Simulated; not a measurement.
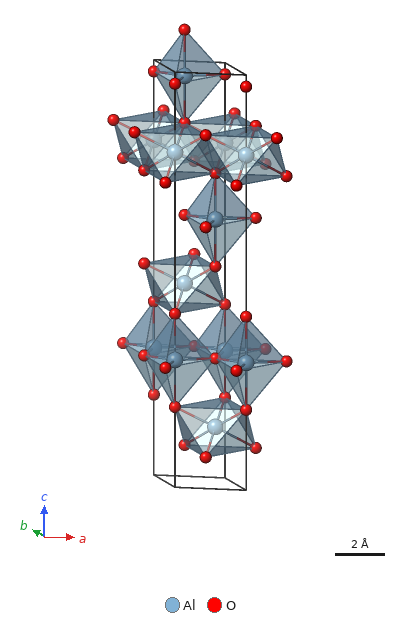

**Figure 1.** The input geometry (polyhedral view of the cell 3 times as large as that of the calculation, set on its symmetry axes, seen slightly off an axis; polyhedra are completed across the faces of the cell).

**Al2O3: geometry relaxation**

System: Al2O3 (R3m, 5 atoms in the cell).
Method: DFT r2SCAN, scalar-relativistic, plane waves, PAW, no spin polarisation.

The structure derives from a Materials Project entry. It belongs to a series of runs on one base structure; here: volume × 1.03, shape and atoms relaxed.

## Log
```
basis.fft_grid_basis auto: the FFT boxes are laid along the combinations [[1, 0, -1], [0, 1, -1], [0, 0, 1]] of the cell's own vectors, 3.033, 3.033 and 6.094 Å long. The dense box has 24×24×45 points. Along the cell's own vectors, as sized, it would have 45×45×45, 3.52 times as many. Of the 6 symmetry operations that the crystal satisfies within crystal.symmetry.tolerance (time reversal apart; of a slab, those that keep its plane) the dense box along the cell's own vectors carries 6, and the one as laid loses 4 of those. basis.fft_grid_basis: typed keeps the cell's own vectors: state it where this run's energies or levels are differenced outside the engine with another run's, or held beside a run that keeps those vectors.
Engine: dft, x86_64-unknown-linux-gnu
Pseudopotentials: kind: paw
Pseudopotential: Al, paw, valence charge 3, recommended cutoff 500 eV (meta_gga), Al.paw
Pseudopotential: O, paw, valence charge 6, recommended cutoff 500 eV (meta_gga), O.paw
Functional definition: r2SCAN
  parameter k0 = 0.174
  parameter k1 = 0.065
  parameter a1 = 4.9479
  exchange = r2scan_x(k0 = k0, k1 = k1, a1 = a1)
  correlation = r2scan_c
Crystal: 5 atoms, lattice volume = 46.488 Å³
Basis set: ecut = 500 eV, 1221 PW (Γ), FFT grids on a1−a3, a2−a3, a3, exchange–correlation on 96×96×180 points (64 copies of the dense FFT grid, shifted against one another)
Bands: 17, of which v1, the nominal top of the filled ones, is band 12 counted from 1 (11 counted from 0)
Symmetry: 6 space group operations
Space group: R3m (ITA 160), of the structure as read, at distance tolerance 3.6e-5 Å
k-points: 189 of 1728 (time reversal used)
Non-local potential: Al, projectors of the file, l = 0: 2, l = 1: 2, l = 2: 1
Non-local potential: O, projectors of the file, l = 0: 2, l = 1: 2, l = 2: 1
PAW form: soft (Blöchl's): semilocal exchange-correlation on the pseudo side does not see the compensation charge
PAW frozen core: Al, regenerated for the run's functional (the file was generated under x = pbe(κ = 0.804, μ = 0.2195149727645171), c = pbe(β = 0.06672455060314922))
PAW frozen core: O, regenerated for the run's functional (the file was generated under x = pbe(κ = 0.804, μ = 0.2195149727645171), c = pbe(β = 0.06672455060314922))
PAW one-centre angular grid: Al, 302 points (default); XC on 160 Gauss nodes
PAW one-centre angular grid: O, 302 points (default); XC on 160 Gauss nodes
Initial density: superposition of atomic densities (neutral atoms: chi_scale 0, normalization atom), corrected by the library's trained network
Initial wavefunctions: pseudopotential atomic-orbital guess
Functional: x = r2scan, c = r2scan; τ floored in thin density (d = 2e-4 eV/Å³)
SCF iter   1: F=—  HF=-2794.535178 eV  |F-HF|=—  |Δ(HF+E_count)|=         —  Δρ=9.06e-3  dr2=4.10e-2  dr2_τ=2.96e-1  ethr=1.77e-3  ⟨swp⟩=6.3  Hψ=19335  notcnv=0
preconditioner: auto → none  [insulator: Δε(μ)=4.811 eV  Ē_g=17.787 eV  σ=0.020 eV  W_gap=1.00  n_scr=10 (ndim 8)  ℏωp=26.7 eV  f_vac=0.000  D(μ)=0.00/eV (n_scr^D=0)  ε∞_Penn≈3.3]
SCF iter   2: F=—  HF=-2794.752643 eV  |F-HF|=—  |Δ(HF+E_count)|=   2.17e-1  Δρ=5.59e-3  dr2=5.56e-3  dr2_τ=1.38e-3  ethr=1.71e-4  ⟨swp⟩=3.0  Hψ=8481  notcnv=0  defer=189
SCF iter   3: F=—  HF=-2794.752343 eV  |F-HF|=—  |Δ(HF+E_count)|=   3.00e-4  Δρ=2.31e-3  dr2=1.23e-3  dr2_τ=1.56e-4  ethr=2.32e-5  ⟨swp⟩=2.9  Hψ=5734  notcnv=0  defer=189
SCF iter   4: F=—  HF=-2794.752311 eV  |F-HF|=—  |Δ(HF+E_count)|=   3.20e-5  Δρ=1.23e-3  dr2=5.93e-4  dr2_τ=8.50e-5  ethr=5.13e-6  ⟨swp⟩=2.1  Hψ=5436  notcnv=0  defer=189
SCF iter   5: F=—  HF=-2794.752152 eV  |F-HF|=—  |Δ(HF+E_count)|=   1.59e-4  Δρ=1.39e-4  dr2=6.75e-6  dr2_τ=6.88e-7  ethr=2.47e-6  ⟨swp⟩=2.6  Hψ=5058  notcnv=0  defer=189
SCF iter   6: F=—  HF=-2794.752150 eV  |F-HF|=—  |Δ(HF+E_count)|=   1.62e-6  Δρ=6.45e-5  dr2=1.44e-6  dr2_τ=1.70e-7  ethr=2.81e-8  ⟨swp⟩=2.0  Hψ=5053  notcnv=0  defer=189
SCF iter   7: F=—  HF=-2794.752150 eV  |F-HF|=—  |Δ(HF+E_count)|=   2.29e-8  Δρ=2.90e-5  dr2=3.36e-7  dr2_τ=1.50e-8  ethr=6.00e-9  ⟨swp⟩=2.8  Hψ=4831  notcnv=0  defer=189
SCF iter   8: F=-2794.752150 eV  HF=-2794.752150 eV  |F-HF|=9.82e-10  |Δ(HF+E_count)|=  9.29e-10  Δρ=3.72e-6  dr2=4.00e-9  dr2_τ=6.39e-10  ethr=4.17e-10  ⟨swp⟩=8.6  Hψ=15891  notcnv=0
SCF 1 converged in 8 iterations: F = -2794.752150 eV  dr2 = 4.00e-9
  greatest PAW one-centre occupation: 0.871 electrons in one spin orbital (limit 2), on the O atom at site 2 (counted from 0), in its partial waves of l = 0
relax step   1: F+E_penalty+E_count = -2794.75215014 eV  Δ(F+E_penalty+E_count) = +0.000e0 eV  max|allowed force component| = 7.734e-2 eV/Å  Δτ_max = 0.0000 Å  P = -6.618 GPa  Ω = 46.488 Å³  fix = [volume]  reactions: volume -6.618 GPa  (8 SCF iters, dr2 threshold 1.00e-7 eV, accepted)
Initial density: handed on by an earlier stage of this run
Initial wavefunctions: those handed on with the density
iter 1 solved again at ethr=1.11e-7 eV; its pass at ethr=3.10e-3 eV (dr2=2.66e-5 eV) is discarded
SCF iter   1: F=—  HF=-2794.752465 eV  |F-HF|=—  |Δ(HF+E_count)|=         —  Δρ=1.79e-4  dr2=2.93e-5  dr2_τ=6.75e-5  ethr=1.11e-7  ⟨swp⟩=2.0  Hψ=18210  notcnv=0
preconditioner: auto → none  [insulator: Δε(μ)=4.800 eV  Ē_g=17.665 eV  σ=0.020 eV  W_gap=1.00  n_scr=10 (ndim 8)  ℏωp=26.7 eV  f_vac=0.000  D(μ)=0.00/eV (n_scr^D=0)  ε∞_Penn≈3.3]
SCF iter   2: F=—  HF=-2794.752458 eV  |F-HF|=—  |Δ(HF+E_count)|=   6.11e-6  Δρ=7.05e-5  dr2=1.49e-6  dr2_τ=2.34e-7  ethr=1.11e-7  ⟨swp⟩=2.0  Hψ=4769  notcnv=0
SCF iter   3: F=-2794.752459 eV  HF=-2794.752459 eV  |F-HF|=7.60e-9  |Δ(HF+E_count)|=   3.43e-8  Δρ=3.39e-5  dr2=3.07e-7  dr2_τ=3.00e-8  ethr=2.08e-9  ⟨swp⟩=5.1  Hψ=14366  notcnv=0
SCF 2 converged in 3 iterations: F = -2794.752459 eV  dr2 = 3.07e-7
relax step   2: F+E_penalty+E_count = -2794.75245853 eV  Δ(F+E_penalty+E_count) = -3.084e-4 eV  max|allowed force component| = 5.306e-2 eV/Å  Δτ_max = 0.0009 Å  P = -6.576 GPa  Ω = 46.488 Å³  energy of the carried Pulay correction = +7.191e-16 eV  fix = [volume]  reactions: volume -6.576 GPa  (3 SCF iters, dr2 threshold 5.00e-7 eV, accepted)
iter 1 solved again at ethr=5.19e-7 eV; its pass at ethr=3.10e-3 eV (dr2=1.25e-4 eV) is discarded
SCF iter   1: F=—  HF=-2794.752744 eV  |F-HF|=—  |Δ(HF+E_count)|=         —  Δρ=3.94e-4  dr2=1.38e-4  dr2_τ=3.57e-4  ethr=5.19e-7  ⟨swp⟩=2.0  Hψ=18467  notcnv=0
preconditioner: auto → none  [insulator: Δε(μ)=4.804 eV  Ē_g=17.671 eV  σ=0.020 eV  W_gap=1.00  n_scr=10 (ndim 8)  ℏωp=26.7 eV  f_vac=0.000  D(μ)=0.00/eV (n_scr^D=0)  ε∞_Penn≈3.3]
SCF iter   2: F=—  HF=-2794.752717 eV  |F-HF|=—  |Δ(HF+E_count)|=   2.67e-5  Δρ=1.62e-4  dr2=8.25e-6  dr2_τ=1.21e-6  ethr=5.19e-7  ⟨swp⟩=2.0  Hψ=4755  notcnv=0
SCF iter   3: F=—  HF=-2794.752718 eV  |F-HF|=—  |Δ(HF+E_count)|=   1.68e-7  Δρ=8.09e-5  dr2=1.73e-6  dr2_τ=1.94e-7  ethr=2.08e-9  ⟨swp⟩=7.0  Hψ=16303  notcnv=0
SCF iter   4: F=-2794.752718 eV  HF=-2794.752718 eV  |F-HF|=2.21e-7  |Δ(HF+E_count)|=   4.35e-7  Δρ=3.81e-5  dr2=4.59e-7  dr2_τ=8.68e-8  ethr=2.08e-9  ⟨swp⟩=5.0  Hψ=14058  notcnv=0
SCF 3 converged in 4 iterations: F = -2794.752718 eV  dr2 = 4.59e-7
relax step   3: F+E_penalty+E_count = -2794.75271782 eV  Δ(F+E_penalty+E_count) = -2.593e-4 eV  max|allowed force component| = 9.100e-3 eV/Å  Δτ_max = 0.0021 Å  P = -6.485 GPa  Ω = 46.488 Å³  fix = [volume]  reactions: volume -6.485 GPa  (4 SCF iters, dr2 threshold 5.00e-7 eV, accepted)
Initial wavefunctions: pseudopotential atomic-orbital guess (no wavefunctions were taken with the density)
iter 1 solved again at ethr=1.10e-8 eV; its pass at ethr=3.10e-3 eV (dr2=2.64e-6 eV) is discarded
SCF iter   1: F=—  HF=-2794.752709 eV  |F-HF|=—  |Δ(HF+E_count)|=         —  Δρ=4.49e-5  dr2=4.66e-7  dr2_τ=9.56e-8  ethr=1.10e-8  ⟨swp⟩=3.1  Hψ=28325  notcnv=0
preconditioner: auto → none  [insulator: Δε(μ)=4.803 eV  Ē_g=17.670 eV  σ=0.020 eV  W_gap=1.00  n_scr=10 (ndim 8)  ℏωp=26.7 eV  f_vac=0.000  D(μ)=0.00/eV (n_scr^D=0)  ε∞_Penn≈3.3]
SCF iter   2: F=—  HF=-2794.752709 eV  |F-HF|=—  |Δ(HF+E_count)|=   4.41e-7  Δρ=2.28e-5  dr2=1.21e-7  dr2_τ=5.65e-8  ethr=1.94e-9  ⟨swp⟩=2.0  Hψ=5223  notcnv=0
SCF iter   3: F=—  HF=-2794.752709 eV  |F-HF|=—  |Δ(HF+E_count)|=   3.29e-8  Δρ=1.16e-5  dr2=1.41e-8  dr2_τ=1.61e-8  ethr=5.02e-10  ⟨swp⟩=2.5  Hψ=4993  notcnv=0
SCF iter   4: F=—  HF=-2794.752709 eV  |F-HF|=—  |Δ(HF+E_count)|=   5.50e-8  Δρ=2.28e-6  dr2=1.24e-9  dr2_τ=3.76e-10  ethr=5.87e-11  ⟨swp⟩=2.0  Hψ=4933  notcnv=0
SCF iter   5: F=-2794.752709 eV  HF=-2794.752709 eV  |F-HF|=6.82e-12  |Δ(HF+E_count)|=  9.09e-10  Δρ=4.40e-7  dr2=2.93e-11  dr2_τ=6.83e-12  ethr=1.00e-12  ⟨swp⟩=4.0  Hψ=10607  notcnv=0
SCF 4 converged in 5 iterations: F = -2794.752709 eV  dr2 = 2.93e-11
relax step   4: F+E_penalty+E_count = -2794.75270916 eV  Δ(F+E_penalty+E_count) = +8.665e-6 eV  max|allowed force component| = 9.121e-3 eV/Å  Δτ_max = 0.0000 Å  P = -6.485 GPa  Ω = 46.488 Å³  fix = [volume]  reactions: volume -6.485 GPa  stress off target by 3.77e-3 GPa on what of the cell is left free  SCF on the basis re-selected at this cell (its energy is not comparable with the rows above)  (5 SCF iters)
```

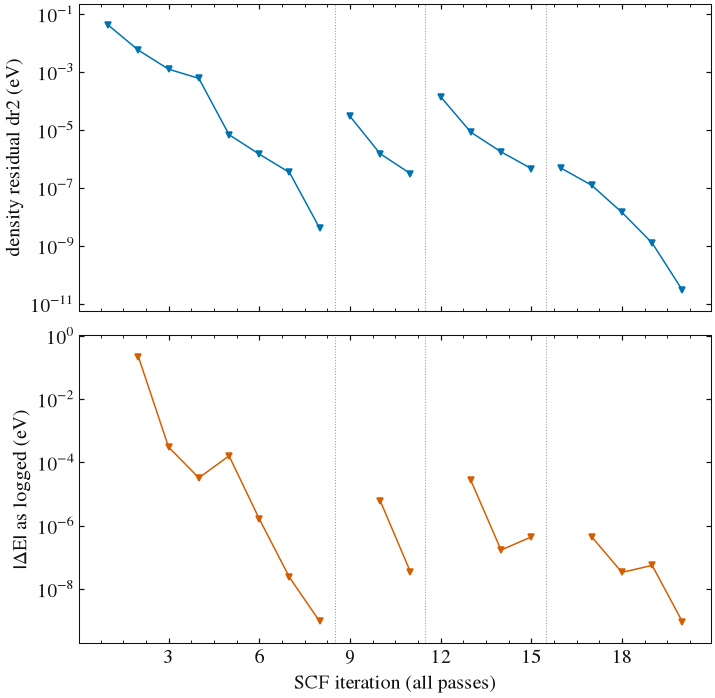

**Figure 2.** Convergence of the self-consistent field: density residual dr2 and size of the energy change against the SCF iteration. The dotted lines part the SCF passes of the relaxation: geometry steps, rejected trials and re-solves on a re-selected basis. The passes take 8, 3, 4 and 5 iterations.

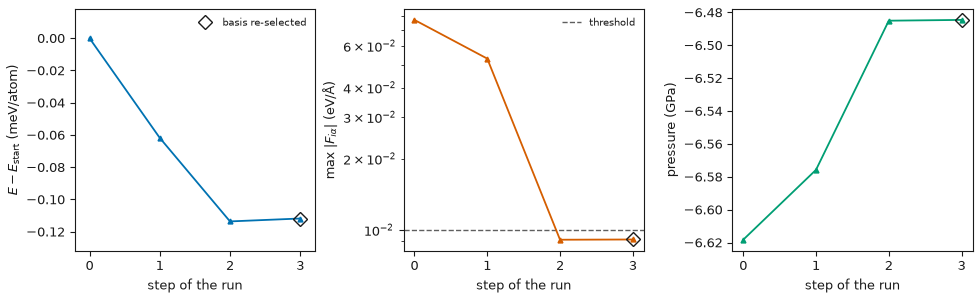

**Figure 3.** Progress of the relaxation, step by step (the first geometry is step 0 here and step 1 in the log). The atoms keep their places relative to the cell (all moves are under 0.005 Å). Among the contacts that change: Al2–O5 1.981 → 1.990 Å, Al2–O4 1.947 → 1.952 Å. The space group stays R3m (No. 160). Over 2 geometry steps the energy falls by 0.1 meV per atom. The largest force component goes from 0.077 to 0.0091 eV/Å. The pressure goes from −6.62 to −6.48 GPa. A last SCF at the same geometry on a re-selected plane-wave basis shifts the energy by +0.0 meV per atom. (Atoms are counted from 1 in the order of the input.)

```
basis re-selected at this cell: Δ(F+E_penalty+E_count) = +8.665e-6 eV, ΔP = +0.000 GPa vs the last step (what re-selecting the basis moved, of the pressure what is left beyond the Pulay correction that the steps carried, after the strain that the cell walked since its last selection, with what the two solves' SCF thresholds leave and, on support functions, any second-order correction that the steps lacked; it is no measure of the basis error at this ecutwfc). This SCF's stress stands 3.77e-3 GPa from its target on what of the cell is left free (relax.cell.stress_tol is 1.00e-1 GPa) and its largest allowed force component is 9.12e-3 eV/Å (relax.f_tol is 1.00e-2 eV/Å): within both
SCF converged after 5 iterations
Free energy (F): -2794.752709 eV
Harris-Foulkes:  -2794.752709 eV  (|F-HF|=6.82e-12)
Internal energy: -2794.752709 eV  (E = F + TS)
E sigma→0 (E₀):  -2794.752709 eV
Fermi energy:    9.435289 eV
--- Per-component energies (eV) ---
  E_band       = -3.492033
  E_kinetic    = 591.176735
  E_local      = -1053.268334  (includes V_loc(G=0)·N_el)
  E_nonlocal   = 159.047523
  E_hartree    = 391.414857
  E_xc         = -298.932497
  E_vxc        = -387.256080  (∫ρ·V_xc dr)
  E_paw        = -1427.749609  (= ΣΔE_a)
  E_vpaw       = -119.711643  (= ΣTr[D̂ρ^β])
  E_aug_tail   = 0.003146  (compensation charges beyond the density's cutoff)
  E_vtau       = 23.686916  (kinetic-family band-sum trace: ∫τ·v_τ [+ j·A + Jᵃ·Aᵃ] dr)
  E_ewald      = -1156.228493
  E_core_change = -0.216039  (= ΣΔE_core)
  E_smearing   = -0.000000  (= −TS)
  E_closure    = -0.000000  (closes the sum)
  Σ components = -2794.752709   (vs F -2794.752709, Δ=0.00e0)
--- Forces (eV/Å), atoms counted from 1 ---
  atom   1  Al     0.00000000    -0.00000000     0.00903498
  atom   2  Al     0.00000000     0.00000000     0.00648000
  atom   3  O      0.00000000     0.00000000    -0.00348660
  atom   4  O     -0.00000000    -0.00000000    -0.00890984
  atom   5  O      0.00000000     0.00000000    -0.00354791
  max |Σ_I F_I| component: 4.29e-4 eV/Å
--- Stress (GPa, compression-positive) ---
       -6.486447       0.000000      -0.000000
        0.000000      -6.486447       0.000000
       -0.000000       0.000000      -6.480798
  P = ⅓ Tr σ = -6.4846 GPa (-64.846 kbar)
--- Band table (eV; the first three rows and the last of 189) ---
  k-point 0: bands = ["-13.5897", "-11.8685", "-10.7185", "2.1135", "2.6163", "3.0997", "3.0997", "5.2153", "5.2153", "6.0845", "6.0845", "7.0336", "11.8370", "15.4279", "15.5616", "20.3981", "20.3981"]
  k-point 1: bands = ["-13.5240", "-11.8296", "-10.6932", "1.9040", "2.5771", "3.0571", "3.1326", "5.0861", "5.1311", "5.8157", "6.0896", "6.9402", "12.2424", "15.5976", "15.8071", "20.0842", "20.6180"]
  k-point 2: bands = ["-13.3377", "-11.7185", "-10.6298", "1.4205", "2.3929", "2.9438", "3.1492", "4.6525", "4.9227", "5.4228", "6.0851", "6.7007", "13.1581", "15.8852", "16.4715", "19.4849", "20.2008"]
  k-point 188: bands = ["-13.3939", "-12.3822", "-10.3519", "1.1027", "3.0880", "3.0880", "4.9563", "5.2211", "5.2796", "5.2796", "6.0310", "6.0310", "13.3081", "14.0568", "15.5042", "20.3247", "20.3247"]
--- Relaxed structure (3 steps of the walk, 3 accepted, 1 SCFs on fresh bases) ---
  F+E_penalty+E_count = -2794.75270916 eV   max|allowed force component| = 9.121e-3 eV/Å   (the final SCF, on the basis selected at the relaxed cell)
  cell:  # Å, volume = 46.4884 Å³
    - [1.5145351340509976, 0.8744172673414895, 5.850535912189142]
    - [-1.5145351340509976, 0.8744172673414895, 5.850535912189142]
    - [8.504715372313223e-19, -1.748834534682979, 5.850535912189142]
  atoms:
    - { symbol: Al, position: [0.8069158482344136, 0.8069158482344136, 0.8069158482344136] }
    - { symbol: Al, position: [0.3067519658750424, 0.3067519658750424, 0.3067519658750424] }
    - { symbol: O, position: [0.9719840998183974, 0.9719840998183974, 0.9719840998183974] }
    - { symbol: O, position: [0.41796375042269357, 0.41796375042269357, 0.41796375042269357] }
    - { symbol: O, position: [0.1933833155494528, 0.1933833155494528, 0.1933833155494528] }
```

## Trajectory as extended XYZ (Å, eV, eV/Å), 4 frames, from step=1 to step=4
```
5
Lattice="1.5163 0.8754 5.8373 -1.5163 0.8754 5.8373 0.0000 -1.7508 5.8373" Properties=species:S:1:pos:R:3:forces:R:3 step=1 energy=-2794.75215 pressure_GPa=-6.62
Al    0.0000    0.0000   14.1311    0.0000   0.0000   0.0072
Al    0.0000    0.0000    5.3705    0.0000   0.0000   0.0100
O     0.0000    0.0000   17.0206    0.0000   0.0000   0.0032
O     0.0000    0.0000    7.3176    0.0000   0.0000   0.0565
O     0.0000    0.0000    3.3894    0.0000   0.0000  -0.0775
5
Lattice="1.5157 0.8751 5.8418 -1.5157 0.8751 5.8418 0.0000 -1.7501 5.8418" Properties=species:S:1:pos:R:3:forces:R:3 step=2 energy=-2794.75246 pressure_GPa=-6.58
Al    0.0000    0.0000   14.1422    0.0000   0.0000   0.0017
Al    0.0000    0.0000    5.3749    0.0000   0.0000   0.0128
O     0.0000    0.0000   17.0342    0.0000   0.0000  -0.0010
O     0.0000    0.0000    7.3238    0.0000   0.0000   0.0391
O     0.0000    0.0000    3.3912    0.0000   0.0000  -0.0532
5
Lattice="1.5145 0.8744 5.8505 -1.5145 0.8744 5.8505 0.0000 -1.7488 5.8505" Properties=species:S:1:pos:R:3:forces:R:3 step=3 energy=-2794.75272 pressure_GPa=-6.49
Al    0.0000    0.0000   14.1627    0.0000   0.0000   0.0090
Al    0.0000    0.0000    5.3840    0.0000   0.0000   0.0064
O     0.0000    0.0000   17.0599    0.0000   0.0000  -0.0037
O     0.0000    0.0000    7.3359    0.0000   0.0000  -0.0091
O     0.0000    0.0000    3.3942    0.0000   0.0000  -0.0030
5
Lattice="1.5145 0.8744 5.8505 -1.5145 0.8744 5.8505 0.0000 -1.7488 5.8505" Properties=species:S:1:pos:R:3:forces:R:3 step=4 energy=-2794.75271 pressure_GPa=-6.48
Al    0.0000    0.0000   14.1627    0.0000   0.0000   0.0090
Al    0.0000    0.0000    5.3840    0.0000   0.0000   0.0065
O     0.0000    0.0000   17.0599    0.0000   0.0000  -0.0035
O     0.0000    0.0000    7.3359    0.0000   0.0000  -0.0089
O     0.0000    0.0000    3.3942    0.0000   0.0000  -0.0035
```

The run was set up as follows.

## Input file
```yaml
crystal:
  lattice:
    - [1.5162564092, 0.875411046, 5.8372602341]
    - [-1.5162564092, 0.875411046, 5.8372602341]
    - [0.0, -1.750822092, 5.8372602341]
  atoms:
    - { symbol: Al, position: [0.8069506708, 0.8069506708, 0.8069506708] }
    - { symbol: Al, position: [0.3066814008, 0.3066814008, 0.3066814008] }
    - { symbol: O, position: [0.9719496606, 0.9719496606, 0.9719496606] }
    - { symbol: O, position: [0.4178672343, 0.4178672343, 0.4178672343] }
    - { symbol: O, position: [0.1935500134, 0.1935500134, 0.1935500134] }
basis:
  ecutwfc: 500
kpoints:
  mp_grid: { grid: [12, 12, 12] }
hamiltonian:
  xc: r2scan
scf:
  occupations: { method: gaussian, width: 0.02 }
output:
  forces: true
  stress: true
  eigenvalues: true
relax:
  adjacent_minimum: "off"
  f_tol: 0.01
  max_steps: 30
  cell: { stress_tol: 0.1, fix: [volume] }
```

Launched with:
```bash
dft run input.yaml --threads 1 --pin off --max-ram 2560MiB --backend cpu --events-out ev --progress --plain --runs-dir out
```

## Summary

| quantity | value |
| --- | --- |
| outcome | converged |
| space group (tolerance 0.01 Å) | R3m (160) |
| electrons treated | 24 |
| free energy | −2794.7527 eV |
| Fermi energy | 9.435 eV |
| gap on the k-point mesh | 4.80 eV |
| pressure | −6.48 GPa |
| final volume | 46.49 Å³ |
| largest force (length of the vector) at the end | 0.009 eV/Å |
| final cell | a = 6.106 Å, b = 6.106 Å, c = 6.106 Å, α = 28.72°, β = 28.72°, γ = 28.72° |
| hardware | 1 thread of Intel Xeon @ 2.70GHz, 189 GiB of memory available, shared host |
| wall time | 2 min |
| peak memory | 0.62 GiB |

## Notes

The cell is under a tension of 6.5 GPa at this level, so it is not at its volume of zero pressure.
